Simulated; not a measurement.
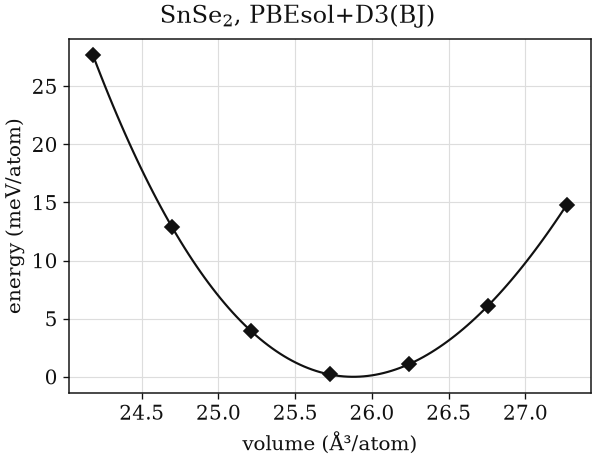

Calculation: plane-wave DFT, no spin polarisation; energies at scaled volumes of the given cell, shape and fractions fixed, counted from the fit's minimum, third-order Birch-Murnaghan fit. Level: PBEsol with D3(BJ).

- k mesh: 8×8×5
- occupations: Fermi–Dirac
- smearing width: 0.05 eV
- potentials: built-in PAW
- wave cutoff: 420 eV
- density cutoff: 1680 eV

Cell as given: a = 3.811 Å, b = 3.811 Å, c = 6.136 Å, α = 90.00°, β = 90.00°, γ = 120.00°; 3 atoms.

Energy against volume for SnSe₂, space group P-3m1 (No. 164).

A third-order Birch–Murnaghan fit gives V0 = 25.88 Å³/atom, B0 = 70.1 GPa and B′ = 4.7. The energy is 27.65 meV/atom at volume 24.18 Å³/atom and 14.82 meV/atom at 27.27 Å³/atom; the lowest computed point is at volume 25.73 Å³/atom (0.20 meV/atom), and no other minimum shows.

Caveats: the atomic fractions, and in a volume scan the shape, are frozen while scaling, which makes layered, chain and framework solids too stiff.

Cost: the PBEsol+D3(BJ) equation of state behind this (3 atoms in its input) took 9.2 s on 2 threads of Intel Xeon Platinum 8581C (Emerald Rapids). The host was shared, so the time is rough. The program was a development build.
